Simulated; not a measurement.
**Single-point calculation, with input and output: Ge**

Ge (2 atoms in the cell), computed with DFT r2SCAN, scalar-relativistic, plane waves, PAW, no spin polarisation.

The structure derives from a Materials Project entry. It belongs to a series of runs on one base structure; here: strain -0.0200 x Voigt [0, 1, 0, 0, 0, 0], atoms carried along.

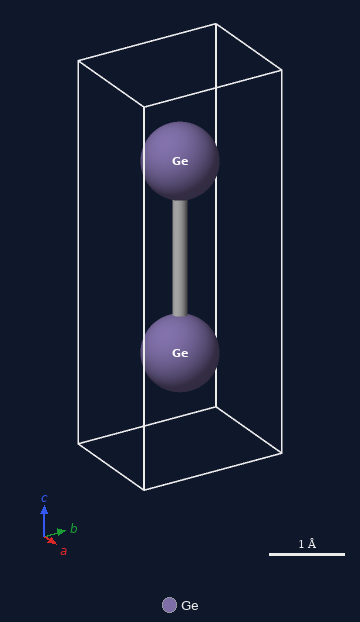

**Figure 1.** The structure as given in the input (ball-and-stick view of the cell of the calculation, seen slightly off an axis). An atom can appear more than once, as a periodic image.

## The input
```yaml
crystal:
  lattice:
    - [1.397592124, -2.4756903525, 0.0]
    - [1.397592124, 2.4756903525, 0.0]
    - [0.0, 0.0, 5.2992283745]
  atoms:
    - { symbol: Ge, position: [0.5002627511, 0.4997372489, 0.25] }
    - { symbol: Ge, position: [0.4997372489, 0.5002627511, 0.75] }
basis:
  ecutwfc: 500
kpoints:
  mp_grid: { grid: [24, 24, 12] }
hamiltonian:
  xc: r2scan
scf:
  occupations: { method: gaussian, width: 0.15 }
output:
  forces: true
  stress: true
  eigenvalues: true
  write_density: true
  write_potential: true
  elf: true
  volumetric_format: npy
```

Command:
```bash
dft run input.yaml --threads 1 --pin off --max-ram 2560MiB --backend cpu --events-out ev --progress --plain --runs-dir out
```

## The program's output
```
Engine: dft, x86_64-unknown-linux-gnu
Pseudopotentials: kind: paw
Pseudopotential: Ge, paw, valence charge 14, recommended cutoff 500 eV (meta_gga), Ge.paw
Functional definition: r2SCAN
  parameter k0 = 0.174
  parameter k1 = 0.065
  parameter a1 = 4.9479
  exchange = r2scan_x(k0 = k0, k1 = k1, a1 = a1)
  correlation = r2scan_c
Crystal: 2 atoms, lattice volume = 36.671 Å³
Basis set: ecut = 500 eV, 919 PW (Γ), exchange–correlation on 96×96×160 points (64 copies of the dense FFT grid, shifted against one another)
Bands: 18, of which v1, the nominal top of the filled ones, is band 14 counted from 1 (13 counted from 0)
Symmetry: 8 space group operations
Space group: Cmcm (ITA 63), of the structure as read, at distance tolerance 3.3e-5 Å
k-points: 1099 of 6912
Non-local potential: Ge, projectors of the file, l = 0: 2, l = 1: 2, l = 2: 3, l = 3: 1
PAW form: soft (Blöchl's): semilocal exchange-correlation on the pseudo side does not see the compensation charge
PAW frozen core: Ge, regenerated for the run's functional (the file was generated under x = pbe(κ = 0.804, μ = 0.2195149727645171), c = pbe(β = 0.06672455060314922))
PAW one-centre angular grid: Ge, 590 points (default); XC on 160 Gauss nodes
Initial density: superposition of atomic densities (neutral atoms: chi_scale 0, normalization atom), corrected by the library's trained network
Initial wavefunctions: pseudopotential atomic-orbital guess
Functional: x = r2scan, c = r2scan; τ floored in thin density (d = 2e-4 eV/Å³)
SCF iter   1: F=—  HF=-8605.011402 eV  |F-HF|=—  |Δ(HF+E_count)|=         —  Δρ=6.56e-3  dr2=5.38e-3  dr2_τ=1.68e-3  ethr=1.77e-3  ⟨swp⟩=5.1  Hψ=81083  notcnv=0
preconditioner: auto → Kerker (q_TF=auto, 2.608 Å⁻¹)  [metal: Δε(μ)=0.006 eV  Ē_g=24.579 eV  σ=0.150 eV  W_gap=0.02  n_scr=10 (ndim 8)  ℏωp=32.4 eV  f_vac=0.000  D(μ)=0.67/eV (n_scr^D=2)]
SCF iter   2: F=—  HF=-8605.038653 eV  |F-HF|=—  |Δ(HF+E_count)|=   2.73e-2  Δρ=2.34e-3  dr2=1.03e-3  dr2_τ=2.21e-5  ethr=1.92e-5  ⟨swp⟩=2.0  Hψ=47971  notcnv=0  defer=261
SCF iter   3: F=—  HF=-8605.039051 eV  |F-HF|=—  |Δ(HF+E_count)|=   3.99e-4  Δρ=1.54e-3  dr2=5.19e-4  dr2_τ=5.43e-6  ethr=3.69e-6  ⟨swp⟩=1.0  Hψ=19519  notcnv=0  defer=261
SCF iter   4: F=—  HF=-8605.039237 eV  |F-HF|=—  |Δ(HF+E_count)|=   1.86e-4  Δρ=2.93e-4  dr2=3.40e-5  dr2_τ=2.94e-7  ethr=1.85e-6  ⟨swp⟩=2.0  Hψ=21833  notcnv=0  defer=261
SCF iter   5: F=—  HF=-8605.039249 eV  |F-HF|=—  |Δ(HF+E_count)|=   1.17e-5  Δρ=6.06e-5  dr2=1.54e-6  dr2_τ=7.82e-9  ethr=1.22e-7  ⟨swp⟩=2.0  Hψ=22388  notcnv=0  defer=261
SCF iter   6: F=-8605.039249 eV  HF=-8605.039249 eV  |F-HF|=5.28e-9  |Δ(HF+E_count)|=   4.73e-7  Δρ=7.99e-6  dr2=2.81e-8  dr2_τ=1.58e-10  ethr=3.57e-10  ⟨swp⟩=6.4  Hψ=114565  notcnv=0
SCF 1 converged in 6 iterations: F = -8605.039249 eV  dr2 = 2.81e-8
  greatest PAW one-centre occupation: 0.998 electrons in one spin orbital (limit 2), on the Ge atom at site 1 (counted from 0), in its partial waves of l = 2
```

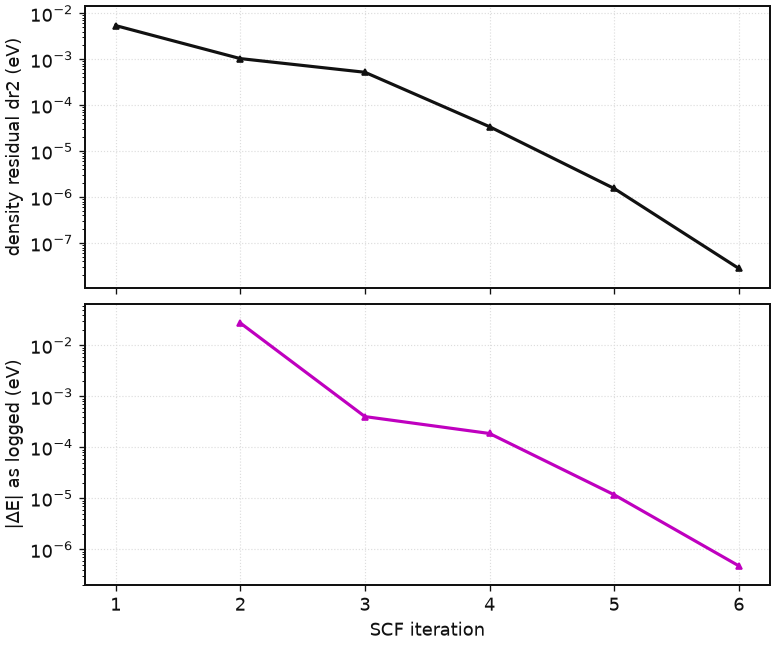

**Figure 2.** Convergence of the self-consistent field: density residual dr2 and size of the energy change against the SCF iteration. The residual falls at every step.

```
SCF converged after 6 iterations
Free energy (F): -8605.039249 eV
Harris-Foulkes:  -8605.039249 eV  (|F-HF|=5.28e-9)
Internal energy: -8605.031833 eV  (E = F + TS)
E sigma→0 (E₀):  -8605.035541 eV
Entropy (-TS):   -0.007416 eV (-3.708 meV/atom)
Fermi energy:    11.307839 eV
--- Per-component energies (eV) ---
  E_band       = -236.312426
  E_kinetic    = 221.379549
  E_local      = -4270.228199  (includes V_loc(G=0)·N_el)
  E_nonlocal   = 835.636641
  E_hartree    = 1873.997035
  E_xc         = -138.483215
  E_vxc        = -136.515157  (∫ρ·V_xc dr)
  E_paw        = -4063.550418  (= ΣΔE_a)
  E_vpaw       = -642.403614  (= ΣTr[D̂ρ^β])
  E_aug_tail   = 0.000030  (compensation charges beyond the density's cutoff)
  E_vtau       = 7.830128  (kinetic-family band-sum trace: ∫τ·v_τ [+ j·A + Jᵃ·Aᵃ] dr)
  E_ewald      = -3061.611726
  E_core_change = -2.171532  (= ΣΔE_core)
  E_smearing   = -0.007416  (= −TS)
  E_closure    = 0.000000  (closes the sum)
  Σ components = -8605.039249   (vs F -8605.039249, Δ=0.00e0)
--- Forces (eV/Å), atoms counted from 1 ---
  atom   1  Ge     0.00000000     0.00150811     0.00000000
  atom   2  Ge     0.00000000    -0.00150811     0.00000000
  max |Σ_I F_I| component: 2.17e-19 eV/Å
--- Stress (GPa, compression-positive) ---
        2.593257       0.000000       0.000000
        0.000000       1.372239       0.000000
        0.000000       0.000000       0.311744
  P = ⅓ Tr σ = 1.4257 GPa (14.257 kbar)
--- Band table (eV; the first three rows and the last of 1099) ---
  k-point 0: bands = ["-14.2190", "-14.1194", "-14.1068", "-14.0988", "-14.0868", "-14.0214", "-14.0138", "-13.9795", "-13.9374", "-13.9307", "-2.8039", "1.4056", "4.9022", "18.5018", "20.0864", "20.5682", "22.0141", "23.4011"]
  k-point 1: bands = ["-14.2149", "-14.1192", "-14.1070", "-14.0986", "-14.0870", "-14.0200", "-14.0124", "-13.9835", "-13.9388", "-13.9322", "-2.7662", "1.1957", "5.1911", "17.8059", "20.1240", "20.6058", "22.7058", "23.3017"]
  k-point 2: bands = ["-14.2028", "-14.1185", "-14.1076", "-14.0980", "-14.0876", "-14.0158", "-14.0082", "-13.9954", "-13.9430", "-13.9363", "-2.6534", "0.7062", "5.9173", "16.4385", "20.2361", "20.7181", "23.0306", "23.5173"]
  k-point 1098: bands = ["-14.1683", "-14.1683", "-14.0583", "-14.0583", "-13.9891", "-13.9891", "-13.9811", "-13.9811", "-13.9561", "-13.9561", "3.8644", "3.8644", "6.3867", "6.3867", "15.1533", "15.1533", "17.4411", "17.4411"]
```

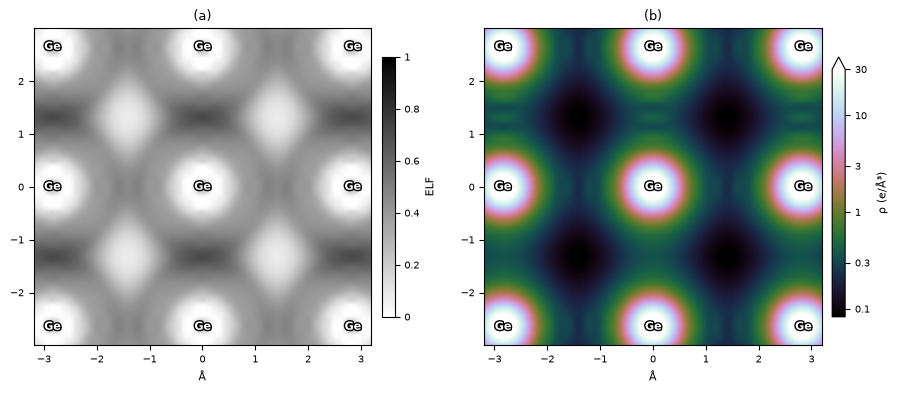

**Figure 3.** (a) ELF; (b) valence charge density (pseudo) on the (010) plane of the calculation cell. Ge–Ge (2.65 Å): the density is about 0.45 e/Å³ at the midpoint, with its minimum of 0.31 e/Å³ about 1.2 Å from Ge; the ELF peaks at about 0.70 between the atoms. Ge–Ge (2.84 Å): the density is about 0.21 e/Å³ at the midpoint; the ELF is about 0.45 at the midpoint, as expected for nearly free electrons, as in a simple metal. Away from the nuclei the density in this plane falls to 0.08 e/Å³ at its lowest. In a PAW calculation such maps are meaningful between the atoms, not at the nuclei.

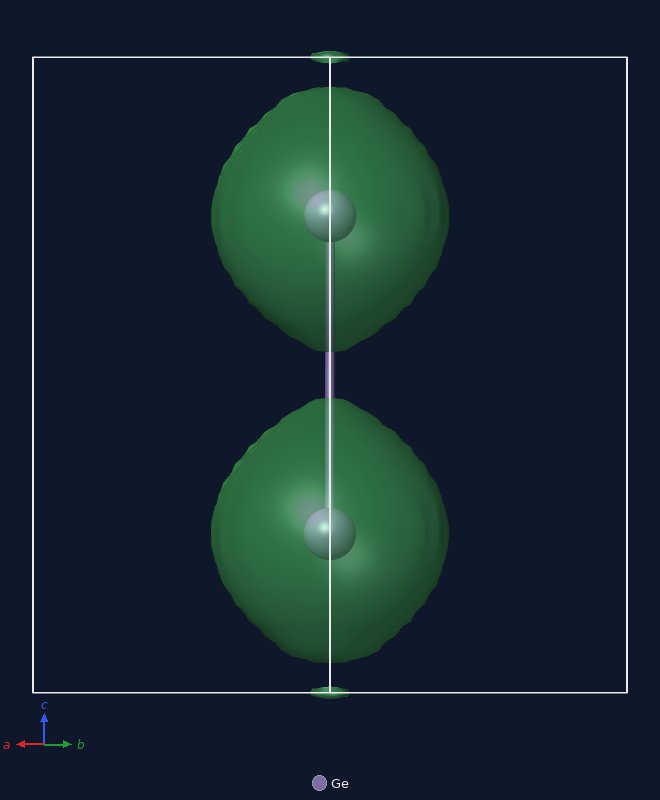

**Figure 4.** Isosurface of the valence pseudo-density at 0.4 e/Å³ (green), seen along [110]. Sticks mark near contacts. The outline is the calculation cell. At this value the density breaks into separate islands; it holds about 80 % of the electrons treated as valence (semicore included). It is pinched off along the Ge–Ge (2.65 Å), Ge–Ge (2.80 Å) and Ge–Ge (2.84 Å) contacts. On the grid the lowest density along these lines, outside the cores, is 0.31 e/Å³ (Ge–Ge, 2.65 Å), 0.27 e/Å³ (Ge–Ge, 2.80 Å) and 0.21 e/Å³ (Ge–Ge, 2.84 Å).

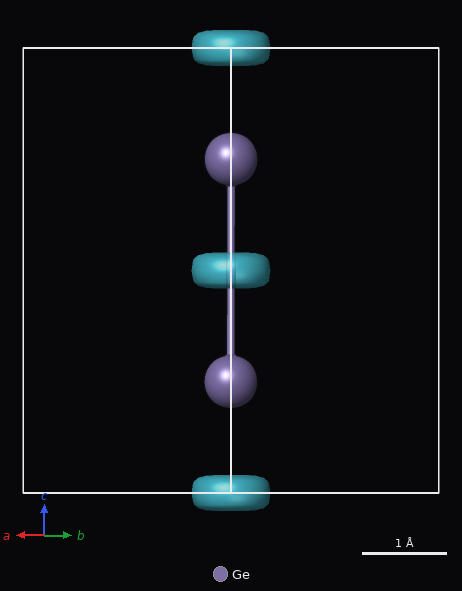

**Figure 5.** Isosurface of the electron localisation function at 0.6 (cyan), seen along [110]. Core shells and regions of very low density are left out. Sticks mark near contacts. The outline is the calculation cell. The ELF exceeds this value in two regions between bonded Ge–Ge atoms (shared pairs), counted in one cell of 2 atoms.  Values along some short contacts: Ge–Ge (2.65 Å): the ELF peaks at about 0.70 between the atoms. Ge–Ge (2.80 Å): the ELF is about 0.50 at the midpoint (metallic bonding.

## Summary

| quantity | value |
| --- | --- |
| outcome | converged |
| space group (tolerance 0.01 Å) | Cmmm (65) |
| electrons treated | 28 |
| free energy | −8605.0392 eV |
| Fermi energy | 11.308 eV |
| gap on the k-point mesh | none (metallic) |
| pressure | 1.43 GPa |
| largest force (length of the vector) | 0.002 eV/Å |
| hardware | 1 thread of AMD EPYC (Zen 5), 32 GiB of memory available, shared host |
| wall time | 25 s |
| peak memory | 1 GiB |
